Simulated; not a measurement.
## Single-point calculation of GaSb (part 1 of 2)

GaSb (slab, 16 atoms in the cell), computed with DFT PBE+D3(BJ), scalar-relativistic, plane waves, PAW, no spin polarisation.

The structure derives from an entry of the Crystallography Open Database. It belongs to a series of runs on one base structure; here: the slab at its places in the relaxed adsorbed structure. Figures and captions count atoms from 1; the log counts them from 0 in places.

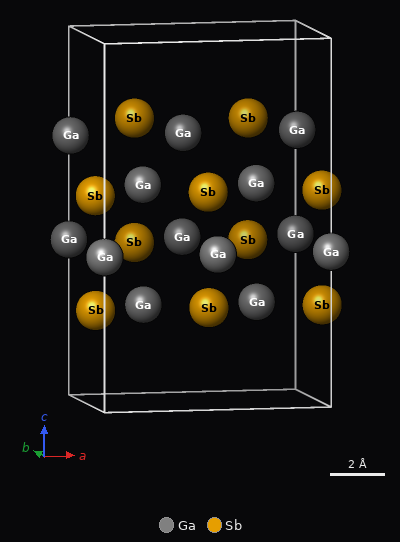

*The structure as given in the input (spheres-only view of the cell of the calculation, with the vacuum cut short, seen slightly off an axis). An atom can appear more than once, as a periodic image.*

### Summary

| quantity | value |
| --- | --- |
| outcome | converged |
| electrons treated | 224 |
| free energy | −82141.9054 eV |
| vacuum level above the Fermi level, top face | 4.28 eV |
| vacuum level above the Fermi level, bottom face | 4.41 eV |
| Fermi energy | −0.464 eV |
| gap on the k-point mesh | 0.30 eV |
| work function (upper face) | 4.28 eV |
| largest force (length of the vector) | 1.155 eV/Å |
| hardware | 4 threads of AMD EPYC 7571, 32 GiB of memory available, shared host |
| wall time | 64 s (CPU time 3.2 min) |
| peak memory | 3 GiB |

### The input
```yaml
crystal:
  lattice:
    - [8.6680824732, 0.0, 0.0]
    - [0.0, 6.1292598967, 0.0]
    - [0.0, 0.0, 26.7980618549]
  atoms:
    - { symbol: Ga, position: [0.25, 0.5, 0.2985290519] }
    - { symbol: Ga, position: [0.75, 0.5, 0.2985290519] }
    - { symbol: Sb, position: [0.5, 0.25, 0.2985290519] }
    - { symbol: Sb, position: [0.0, 0.25, 0.2985290519] }
    - { symbol: Ga, position: [0.5, 0.0, 0.3793938783] }
    - { symbol: Ga, position: [0.0, 0.0, 0.3793938783] }
    - { symbol: Sb, position: [0.75, 0.75, 0.3793938783] }
    - { symbol: Sb, position: [0.25, 0.75, 0.3793938783] }
    - { symbol: Ga, position: [0.7488831394, 0.5064201666, 0.4647603033] }
    - { symbol: Ga, position: [0.2493477826, 0.512338772, 0.4664240911] }
    - { symbol: Sb, position: [0.0002126231, 0.2598072986, 0.4591728372] }
    - { symbol: Sb, position: [0.4982150387, 0.2578037348, 0.4602787201] }
    - { symbol: Ga, position: [-0.0006045718, -0.0510694469, 0.5265526376] }
    - { symbol: Ga, position: [0.4949644775, -0.0585362615, 0.5264879281] }
    - { symbol: Sb, position: [0.2461335503, 0.7250003343, 0.5544551817] }
    - { symbol: Sb, position: [0.7485384492, 0.7269478589, 0.5507077632] }
basis:
  ecutwfc: 420
kpoints:
  mp_grid: { grid: [2, 3, 1] }
hamiltonian:
  xc: pbe
  dispersion: d3bj
scf:
  occupations: { method: gaussian, width: 0.1 }
output:
  forces: true
  eigenvalues: true
  write_density: true
  volumetric_format: npy
efield:
  axis: 3
  dipole_correction: true
  ramp_width: 0.04
```

Run as:
```bash
dft run input.yaml --threads 4 --pin off --max-ram 10240MiB --backend cpu --events-out ev --progress --plain --runs-dir out
```

### The program's output
```
Engine: dft, x86_64-unknown-linux-gnu
Pseudopotentials: kind: paw
Pseudopotential: Ga, paw, valence charge 13, recommended cutoff 420 eV (normal), Ga.paw
Pseudopotential: Sb, paw, valence charge 15, recommended cutoff 420 eV (normal), Sb.paw
Functional definition: PBE
  parameter kappa = 0.804
  parameter beta = 0.06672455060314922
  exchange = pbe_x(kappa = kappa, mu = beta*pi^2/3)
  correlation = pbe_c(beta = beta)
Crystal: 16 atoms, lattice volume = 1423.752 Å³
Basis set: ecut = 420 eV, 27849 PW (Γ), exchange–correlation on 120×90×360 points (8 copies of the dense FFT grid, shifted against one another)
Bands: 135, of which v1, the nominal top of the filled ones, is band 112 counted from 1 (111 counted from 0)
Symmetry: 1 space group operations
Space group: P1 (ITA 1), of the structure as read, at distance tolerance 1.1e-4 Å
k-points: 4 of 6 (time reversal used)
Non-local potential: Ga, projectors of the file, l = 0: 2, l = 1: 2, l = 2: 3, l = 3: 1
Non-local potential: Sb, projectors of the file, l = 0: 2, l = 1: 2, l = 2: 2, l = 3: 2
PAW form: soft (Blöchl's): semilocal exchange-correlation on the pseudo side does not see the compensation charge
PAW one-centre angular grid: Ga, 590 points (default); XC on 64 Gauss nodes
PAW one-centre angular grid: Sb, 590 points (default); XC on 64 Gauss nodes
Initial density: superposition of atomic densities (neutral atoms: chi_scale 0, normalization atom), corrected by the library's trained network
Initial wavefunctions: pseudopotential atomic-orbital guess
Functional: x = pbe(κ = 0.804, μ = 0.2195149727645171), c = pbe(β = 0.06672455060314922)
SCF iter   1: F=—  HF=-82141.948839 eV  |F-HF|=—  |Δ(HF+E_count)|=         —  Δρ=1.85e-3  dr2=2.45e-1  ethr=1.77e-3  p=0.062 e·Å  D=7.83e-3 V/Å  ΔV_dip=-0.21 eV  dr2_dipole=4.24e-2  V_vac-E_F(+/−)=4.30/4.51 eV  ⟨swp⟩=7.0  Hψ=2144  notcnv=0  defer=5
efield: sawtooth ramp at fractional position 0.9065 (placed from the atoms, in the widest stretch of the axis that holds none; the zero of the levels goes with the place), width 0.0400; the density the first Hamiltonian is built on has a dipole p = 0.062 e·Å; the dipole correction subtracts the counter field D = 7.83e-3 V/Å, which shifts the + side's vacuum level by -0.21 eV against the − side's; the planar-averaged density in the ramp window peaks in size at 3.3e-6 e/Å³
preconditioner: auto → Resta (q_TF=auto, 2.005 Å⁻¹)  ε∞=1.8  [insulator: Δε(μ)=0.382 eV  Ē_g=13.248 eV  σ=0.100 eV  W_gap=0.99  n_scr=178 (ndim 8)  ℏωp=11.8 eV  f_vac=0.633  D(μ)=0.16/eV (n_scr^D=0)  ε∞_Penn≈1.8  vacuum switching on, ρ_ref=1.3e-2 e/Å³]
SCF iter   2: F=—  HF=-82142.036546 eV  |F-HF|=—  |Δ(HF+E_count)|=   8.77e-2  Δρ=2.06e-3  dr2=1.76e0  ethr=1.10e-4  p=-0.173 e·Å  D=-2.20e-2 V/Å  ΔV_dip=0.59 eV  dr2_dipole=7.71e-1  V_vac-E_F(+/−)=4.80/4.21 eV  ⟨swp⟩=3.2  Hψ=1113  notcnv=0  defer=61
preconditioner: auto → LDOS  [insulator: Δε(μ)=0.145 eV  Ē_g=13.257 eV  σ=0.100 eV  W_gap=0.68  n_scr=178 (ndim 8)  ℏωp=11.8 eV  f_vac=0.634  D(μ)=3.57/eV (n_scr^D=4)  ε∞_Penn≈1.8  β→1.0]
SCF iter   3: F=—  HF=-82141.913273 eV  |F-HF|=—  |Δ(HF+E_count)|=   1.23e-1  Δρ=8.78e-4  dr2=6.29e-2  ethr=1.10e-4  p=0.073 e·Å  D=9.28e-3 V/Å  ΔV_dip=-0.25 eV  dr2_dipole=2.18e-2  V_vac-E_F(+/−)=4.20/4.45 eV  ⟨swp⟩=2.0  Hψ=591  notcnv=0  defer=61
SCF iter   4: F=—  HF=-82141.907413 eV  |F-HF|=—  |Δ(HF+E_count)|=   5.86e-3  Δρ=4.23e-4  dr2=1.04e-2  ethr=2.81e-5  p=0.047 e·Å  D=5.97e-3 V/Å  ΔV_dip=-0.16 eV  dr2_dipole=2.81e-3  V_vac-E_F(+/−)=4.26/4.42 eV  ⟨swp⟩=2.0  Hψ=896  notcnv=0  defer=46
SCF iter   5: F=—  HF=-82141.905671 eV  |F-HF|=—  |Δ(HF+E_count)|=   1.74e-3  Δρ=1.37e-4  dr2=8.79e-4  ethr=4.63e-6  p=0.038 e·Å  D=4.89e-3 V/Å  ΔV_dip=-0.13 eV  dr2_dipole=1.84e-4  V_vac-E_F(+/−)=4.28/4.41 eV  ⟨swp⟩=2.0  Hψ=755  notcnv=0  defer=46
SCF iter   6: F=—  HF=-82141.905539 eV  |F-HF|=—  |Δ(HF+E_count)|=   1.32e-4  Δρ=4.44e-5  dr2=4.20e-5  ethr=3.92e-7  p=0.037 e·Å  D=4.67e-3 V/Å  ΔV_dip=-0.13 eV  dr2_dipole=5.92e-6  V_vac-E_F(+/−)=4.28/4.41 eV  ⟨swp⟩=2.0  Hψ=764  notcnv=0  defer=46
SCF iter   7: F=—  HF=-82141.905418 eV  |F-HF|=—  |Δ(HF+E_count)|=   1.21e-4  Δρ=1.27e-5  dr2=2.80e-6  ethr=1.87e-8  p=0.036 e·Å  D=4.59e-3 V/Å  ΔV_dip=-0.12 eV  dr2_dipole=4.13e-9  V_vac-E_F(+/−)=4.28/4.41 eV  ⟨swp⟩=2.0  Hψ=814  notcnv=0  defer=46
SCF iter   8: F=—  HF=-82141.905421 eV  |F-HF|=—  |Δ(HF+E_count)|=   3.26e-6  Δρ=4.86e-6  dr2=5.53e-7  ethr=1.25e-9  p=0.036 e·Å  D=4.58e-3 V/Å  ΔV_dip=-0.12 eV  dr2_dipole=1.66e-8  V_vac-E_F(+/−)=4.28/4.41 eV  ⟨swp⟩=2.0  Hψ=934  notcnv=0  defer=46
SCF iter   9: F=—  HF=-82141.905422 eV  |F-HF|=—  |Δ(HF+E_count)|=   1.12e-6  Δρ=1.78e-6  dr2=1.12e-7  ethr=2.47e-10  p=0.036 e·Å  D=4.59e-3 V/Å  ΔV_dip=-0.12 eV  dr2_dipole=1.73e-8  V_vac-E_F(+/−)=4.28/4.41 eV  ⟨swp⟩=2.0  Hψ=898  notcnv=0  defer=46
SCF iter  10: F=-82141.905422 eV  HF=-82141.905422 eV  |F-HF|=2.64e-8  |Δ(HF+E_count)|=   8.26e-8  Δρ=6.24e-7  dr2=1.22e-8  ethr=4.46e-11  p=0.036 e·Å  D=4.58e-3 V/Å  ΔV_dip=-0.12 eV  dr2_dipole=4.05e-10  V_vac-E_F(+/−)=4.28/4.41 eV  ⟨swp⟩=16.8  Hψ=2602  notcnv=0
SCF 1 converged in 10 iterations: F = -82141.905422 eV  dr2 = 1.22e-8
  greatest PAW one-centre occupation: 0.996 electrons in one spin orbital (limit 2), on the Sb atom at site 14 (counted from 0), in its partial waves of l = 2
```

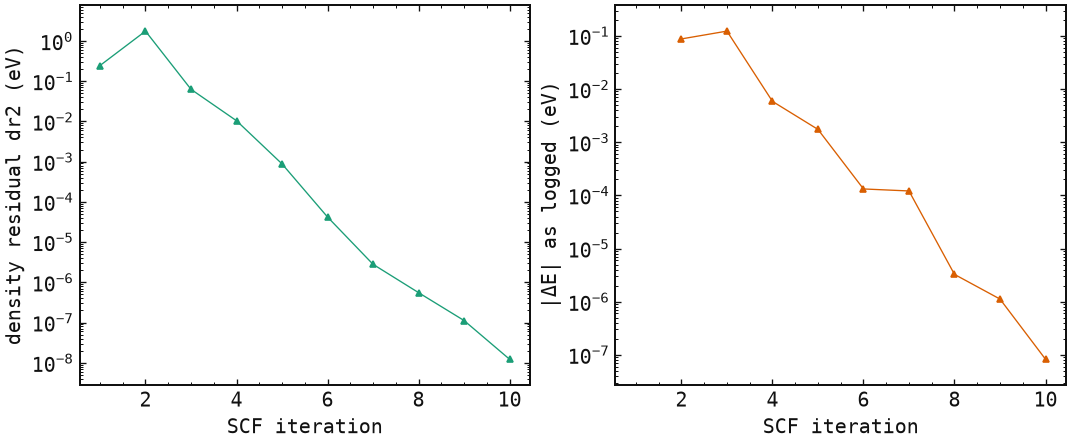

*Convergence of the self-consistent field: density residual dr2 and size of the energy change against the SCF iteration.*

The residual comes down, with one marked jump up, by a factor of about 7, at step 2.

```
SCF converged after 10 iterations
Free energy (F): -82141.905422 eV
Harris-Foulkes:  -82141.905422 eV  (|F-HF|=2.64e-8)
Internal energy: -82141.902335 eV  (E = F + TS)
E sigma→0 (E₀):  -82141.903879 eV
Entropy (-TS):   -0.003087 eV (-0.193 meV/atom)
Fermi energy:    -0.463980 eV
Dipole field:    D = 0.004569 V/Å  (p = 0.035950 e·Å, saw-weighted, corrected)
Work function:   Φ+ = 4.2839 eV   Φ− = 4.4063 eV
Levels:          The Fermi level and band energies are counted from a zero that moves with the ramp; work functions are not
--- Per-component energies (eV) ---
  E_band       = -3893.391669
  E_kinetic    = 2573.810937
  E_local      = -209819.997779  (includes V_loc(G=0)·N_el)
  E_nonlocal   = 6289.141124
  E_hartree    = 102761.459484
  E_xc         = -1653.534458
  E_vxc        = -1223.624885  (∫ρ·V_xc dr)
  E_paw        = -52507.120251  (= ΣΔE_a)
  E_vpaw       = -7235.789164  (= ΣTr[D̂ρ^β])
  E_aug_tail   = -0.000947  (compensation charges beyond the density's cutoff)
  E_efield     = 0.000082  (sawtooth field / dipole correction)
  E_vefield    = 0.172368  (∫n·V_field dr)
  E_ewald      = 70218.102531
  E_disp       = -3.763059  (pairwise vdW)
  E_smearing   = -0.003087  (= −TS)
  E_closure    = 0.000000  (closes the sum)
  Σ components = -82141.905422   (vs F -82141.905422, Δ=0.00e0)
--- Forces (eV/Å), atoms counted from 1 ---
  atom   1  Ga     0.00093740    -0.64977105     0.95540612
  atom   2  Ga    -0.00251488    -0.63525381     0.95165967
  atom   3  Sb     0.00516214     0.03303210    -1.14903008
  atom   4  Sb    -0.00725109     0.02960185    -1.15381800
  atom   5  Ga    -0.02595504     0.28858852     0.30294720
  atom   6  Ga     0.02078257     0.23384596     0.24313091
  atom   7  Sb    -0.01268469     0.36413075    -0.14129212
  atom   8  Sb     0.00376843     0.34680322    -0.05727532
  atom   9  Ga     0.00578218     0.00292831     0.01701063
  atom  10  Ga     0.00616088    -0.01093892    -0.02668168
  atom  11  Sb     0.02288311     0.04819279     0.08577581
  atom  12  Sb    -0.04172985     0.01882653    -0.00918104
  atom  13  Ga    -0.02290262    -0.05851588    -0.04556799
  atom  14  Ga     0.04237262     0.00936707    -0.02643190
  atom  15  Sb     0.00156983     0.01254216    -0.05604023
  atom  16  Sb     0.00361940    -0.03339622     0.10939610
  max |Σ_I F_I| component: 1.66e-5 eV/Å
--- Band table (eV) ---
  k-point 0: bands = ["-29.2990", "-29.2933", "-29.2872", "-29.2832", "-29.2788", "-29.2749", "-29.2735", "-29.2733", "-29.2703", "-29.2608", "-29.2585", "-29.2580", "-29.2528", "-29.2502", "-29.2444", "-29.2386", "-29.2353", "-29.2246", "-29.2239", "-29.2127", "-29.0106", "-28.9931", "-28.9675", "-28.9606", "-28.9479", "-28.9447", "-28.9302", "-28.8988", "-28.8933", "-28.8774", "-28.8278", "-28.8247", "-28.8201", "-28.8186", "-28.7314", "-28.7303", "-28.7054", "-28.7040", "-28.6863", "-28.6842", "-15.6774", "-15.6699", "-15.6447", "-15.6380", "-15.6298", "-15.6269", "-15.6233", "-15.6228", "-15.6036", "-15.5970", "-15.5892", "-15.5869", "-15.5573", "-15.5542", "-15.5486", "-15.5359", "-15.5327", "-15.5288", "-15.5149", "-15.5135", "-15.5120", "-15.5107", "-15.5052", "-15.5023", "-15.4982", "-15.4957", "-15.4900", "-15.4896", "-15.4812", "-15.4808", "-15.4408", "-15.4345", "-15.4267", "-15.4186", "-15.4168", "-15.3962", "-15.3881", "-15.3782", "-15.3768", "-15.3651", "-11.5344", "-10.6645", "-10.1198", "-10.0496", "-9.7289", "-9.3864", "-9.3672", "-9.2139", "-6.9822", "-6.7718", "-6.6974", "-6.1884", "-6.1230", "-6.0831", "-4.6108", "-3.6522", "-3.5195", "-3.2589", "-3.2277", "-3.0138", "-2.7720", "-2.7042", "-2.6973", "-2.4393", "-2.4120", "-1.9659", "-1.7825", "-1.7154", "-1.0926", "-1.0594", "-1.0074", "-0.6020", "-0.2535", "-0.1000", "0.2718", "0.6798", "0.8063", "0.9782", "1.1613", "1.2557", "1.7086", "1.7672", "1.8076", "1.8637", "2.2902", "2.3290", "2.7573", "2.7765", "3.0974", "3.3636", "3.5459", "3.6398", "3.7594", "3.8212", "4.0481"]
```
